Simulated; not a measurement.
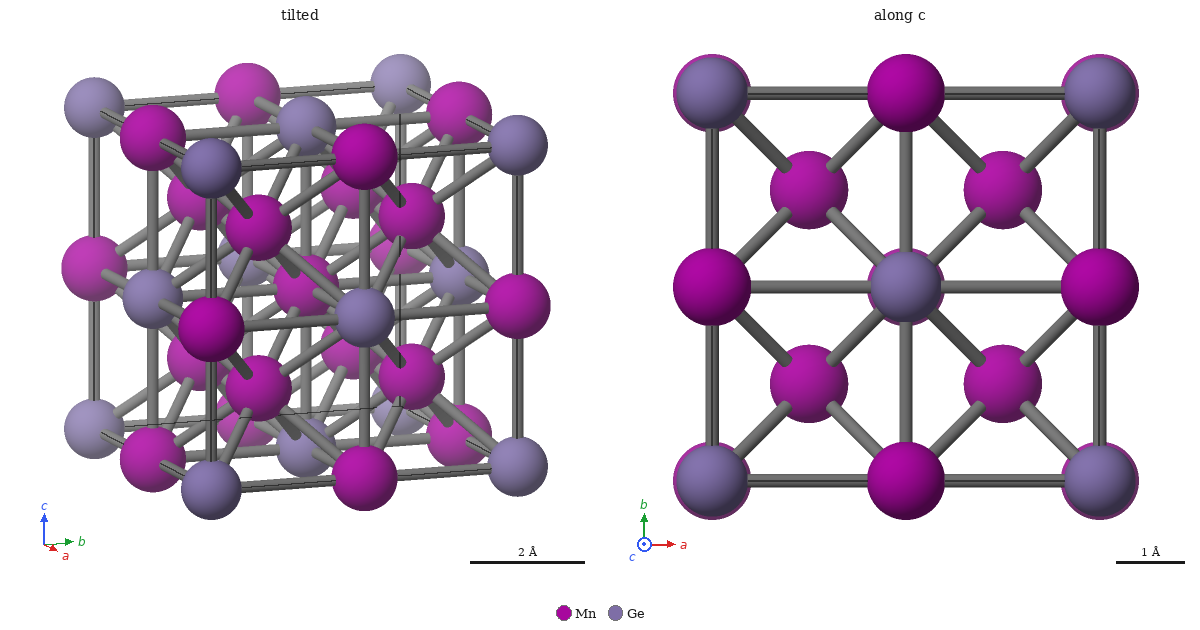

Shown here is a ball-and-stick view of the crystal, taken slightly off an axis and along the c axis. The conventional unit cell is drawn as a box. Cell: a = 5.75 Å, b = 5.75 Å, c = 5.75 Å, α = 90.00°, β = 90.00°, γ = 90.00°.

It derives from a structure listed in the Materials Project. Earlier steps of the study may have refined or changed the cell and positions. It went into a calculation with the program.

Characterise what is shown.

Answer. The formula is Mn3Ge. The structure has Fm-3m (No. 225) symmetry and a face-centred cubic lattice. Prototype: D0₃ (BiF₃ or Fe₃Al type). Atoms per cell: 16 (12 Mn, 4 Ge). The coordination shell of Ge holds 14 Mn at about 2.5 to 2.9 Å. Mn takes two kinds of site: 8c with four Mn and four Ge in a cubic arrangement (about 2.5 Å to Mn, 2.5 Å to Ge); 4b with eight Mn and six Ge (about 2.5 Å to Mn, 2.9 Å to Ge). Some metal-metal contacts may not be counted. The bonds build a three-dimensional framework.

Setup: unnamed code, DFT PBE, scalar-relativistic, plane waves, PAW; a cutoff energy of 420 eV, k-points about 0.16 Å⁻¹ apart, Gaussian smearing of 0.1 eV, collinear spins.

Which atoms carry magnetic moments in this run, and how do they order?

Answer. The state reached is ferrimagnetic. Sizes: Mn 0.9 to 2.7 μB; net moment 1.0 μB in the run's cell of 4 atoms.

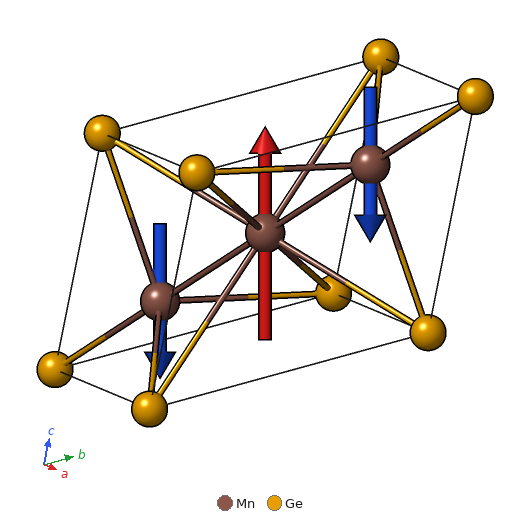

Site moments above 0.25 μB as arrows, small induced ones on non-metal atoms left out (red along the largest or up, blue against, purple across). The run's cell of 4 atoms is drawn, so axes and origin can differ from the first picture.

What is the band gap, if any?

Answer. No gap: in this calculation bands cross the Fermi level.

List the Bader charges.

Answer. Mn +0.03 to +0.31 e; Ge -0.36 e.

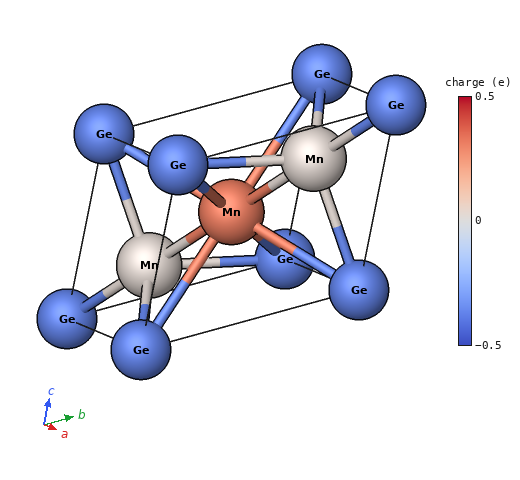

The atoms coloured by those charges. The run's cell of 4 atoms is drawn, so axes and origin can differ from the first picture.

Does this geometry sit at a stationary point of the energy?

Answer. Yes. All forces vanish to within 0.01 eV/Å. The pressure is 0.0 GPa, close to zero.

Run time: the run behind this (4 atoms in its input, 2 SCF iterations) took 68 s of wall time on one thread of Arm Neoverse V2. The command was `dft run input.yaml --threads 1 --pin off --max-ram 2560MiB --backend cpu --events-out ev --progress --plain --runs-dir out`. The host was shared, so the time is rough. The program was a development build.
